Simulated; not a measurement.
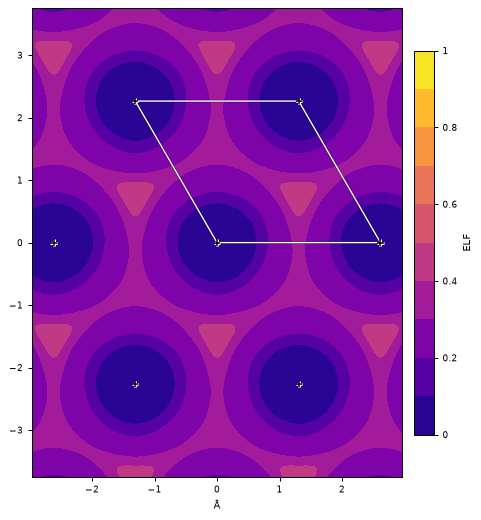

The electron localisation function on a plane through atoms (crosses mark nuclei in the plane).

All numbers below come from DFT PBE, scalar-relativistic, plane waves, PAW.

Candidates:
A. Zn, a = 2.62 Å, b = 2.62 Å, c = 4.65 Å, α = 90.00°, β = 90.00°, γ = 120.00°. Space group P6₃/mmc; a generated structure, not necessarily the stable one; computed pressure about 8 GPa in this cell.
B. VSi2, a = 4.57 Å, b = 4.57 Å, c = 6.36 Å, α = 90.00°, β = 90.00°, γ = 120.00°. Space group P6₂22; a cell that goes back to a database of computed crystals (as listed there, or changed since), not necessarily the ambient phase; computed without spin polarisation.
C. NbAs, a = 3.45 Å, b = 3.45 Å, c = 11.68 Å, α = 90.00°, β = 90.00°, γ = 90.00°. Space group I4₁md; computed pressure about 3 GPa in this cell.

Which candidate gave the map?

Candidate A: Zn on the (001) plane of the conventional cell, which holds Zn. Zn–Zn (2.62 Å): the ELF is about 0.30 at the midpoint.

Wall times: PBE relaxation (4 atoms), 5 s; PBE cell relaxation (2 runs, 2 to 9 atoms), 25 s to 2.5 min each. They ran on 8 threads of various Intel Xeon processors. The times give a sense of scale, and aren't a controlled comparison. The hosts were shared with other jobs. The program was a development build.
